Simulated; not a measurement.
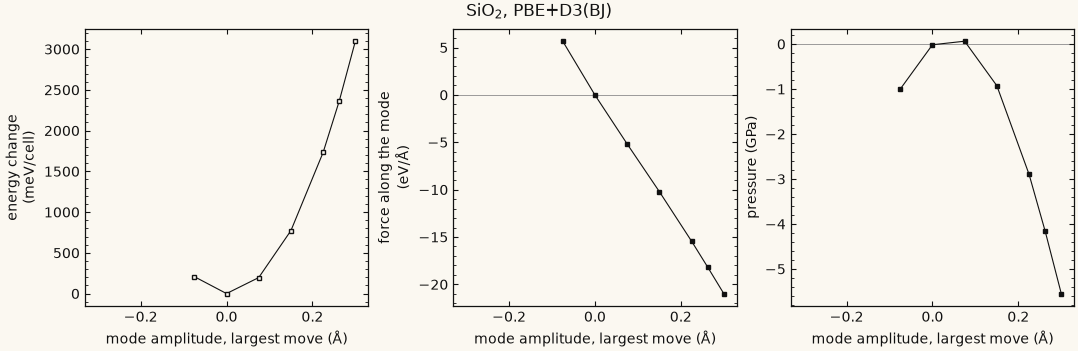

The picture above shows the energy change, force along the mode and pressure against mode amplitude for SiO₂, space group P3_221 (No. 154).

The given structure:
```xyz
9
Lattice="4.9153 0.0000 0.0000 -2.4576 4.2568 0.0000 0.0000 0.0000 5.4221" Properties=species:S:1:pos:R:3 pbc="T T T"
Si    2.2911    0.0000    3.6147
Si   -1.1456    1.9842    1.8074
Si    1.3121    2.2726    0.0000
O     0.3387    1.7459    1.1941
O     0.7763    3.6771    4.8088
O    -1.1150    3.0905    3.0015
O     1.3426    1.1663    4.2280
O     2.7964    2.5109    0.6133
O     3.2339    0.5796    2.4206
```

Displacement pattern for amplitude 1 (x, y, z for each atom, in the order of the cell):
| atom | x | y | z |
| --- | --- | --- | --- |
| Si1 | 1.00 | 0.00 | 0.00 |
| Si2 | −0.50 | 0.87 | 0.00 |
| Si3 | −0.50 | −0.87 | 0.00 |
| O4 | −0.10 | 0.57 | 0.76 |
| O5 | −0.44 | −0.37 | 0.76 |
| O6 | 0.54 | −0.20 | 0.76 |
| O7 | 0.54 | 0.20 | −0.76 |
| O8 | −0.10 | −0.57 | −0.76 |
| O9 | −0.44 | 0.37 | −0.76 |

How it was computed, with an electronic-structure code: a normal mode of the cell frozen into a crystal at growing amplitude, by plane-wave density functional theory with PAW datasets, free energies less that of the undisturbed cell, pressure positive in compression; scalar-relativistic. Level: PBE with D3(BJ), no spin polarisation.

- wave cutoff: 420 eV
- k mesh: 6×6×4
- occupations: Gaussian
- smearing width: 0.05 eV
- k shift: (0, 0, 0) (mesh steps)
- start: relaxed

The points at mode amplitude −0.3000 Å, −0.2250 Å and −0.1500 Å are left out of the plot. What values does the calculation give there?

```tsv
mode amplitude, largest move (Å)	energy change (meV/cell)	force along the mode (eV/Å)	pressure (GPa)
-0.3000	3836.7	28.0	-4.609
-0.2250	2056.1	19.6	-3.925
-0.1500	870.9	12.2	-2.498
```

Run times: 10 of the runs behind this (PBE+D3(BJ) single point; inputs of 9 atoms) needed 1.8 to 2.5 s of wall time each (median 1.9 s), on 2 threads of Intel Xeon 6975P-C (Granite Rapids). Launch command: `dft run input.yaml --threads 2 --pin off --max-ram 5120MiB --backend cpu --events-out ev --progress --plain --runs-dir out`. The hosts were shared, so the times are rough. The program was a development build.
